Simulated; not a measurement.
Read the following structure.

```
CELL_PARAMETERS angstrom
4.46546 0.00000 0.00000
0.00000 4.46546 0.00000
0.00000 0.00000 4.46546
ATOMIC_POSITIONS crystal
Al 0.00000 0.00000 0.00000
Ga 0.50000 0.50000 0.00000
Ga 0.50000 0.00000 0.50000
Ga 0.00000 0.50000 0.50000
N 0.75534 0.75534 0.24466
N 0.75534 0.24466 0.75534
N 0.24466 0.75534 0.75534
N 0.24466 0.24466 0.24466
```

> Describe what this structure looks like.

Formula: AlGa₃N₄. It belongs to space group P-43m (No. 215) and has a primitive cubic lattice. One cell contains 1 Al, 3 Ga, 4 N, 8 atoms in all. Around each Al lie four N in a tetrahedral arrangement at 1.89 Å. Around each Ga lie four N in a tetrahedral arrangement at 1.95 Å. N bonds to three Ga and one Al in a tetrahedral arrangement (1.95 Å to Ga, 1.89 Å to Al). The bonds build a three-dimensional framework.

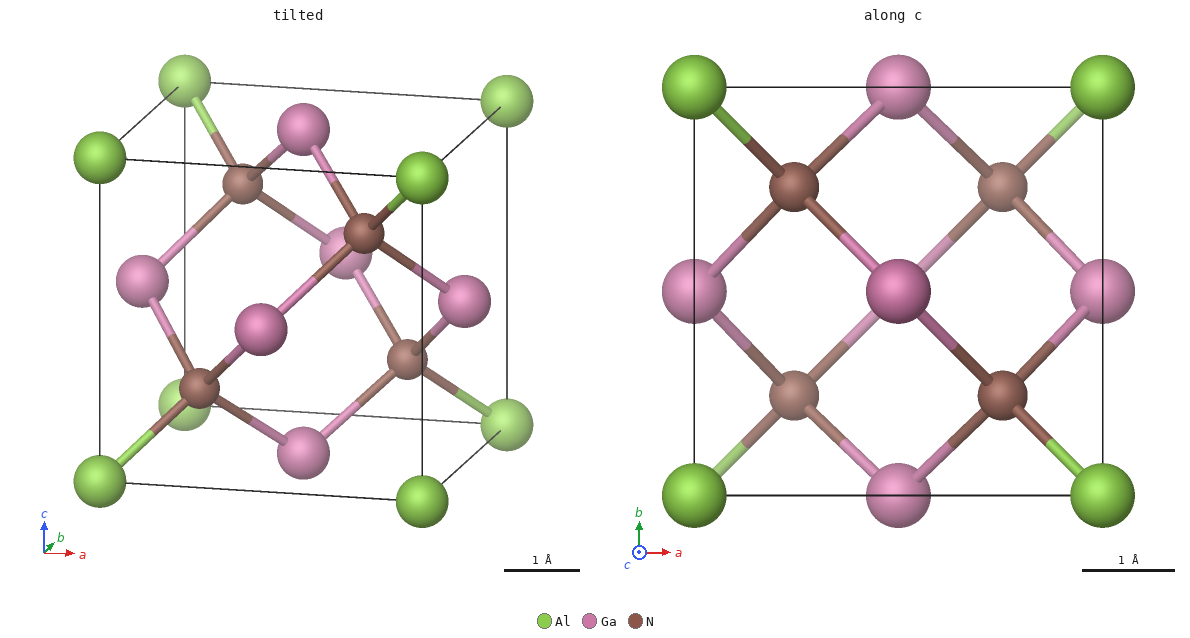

The image is a ball-and-stick drawing of a crystal, viewed slightly off an axis and along the c axis. Thin lines show the conventional unit cell, with boundary atoms drawn in all their periodic places.

The structure comes from a structure listed in the Materials Project. Earlier steps of the study, as a rule a relaxation of our own, may have changed the cell and positions, so they can lie some per cent off the listed ones. It went into a calculation with the program.

At this level of theory the run's own cell isn't at rest (compressed, at 6 GPa), so its distances can differ from those at equilibrium, the more so the softer the solid.

The run behind this (8 atoms in its input) took 25 s on 4 threads of Arm Neoverse N1, with a peak memory of 0.95 GiB. Launch command: `dft run input.yaml --threads 4 --pin off --max-ram 5529MiB --backend cpu --events-out ev --progress --plain --runs-dir out`. The host was shared, and the program was a development build.
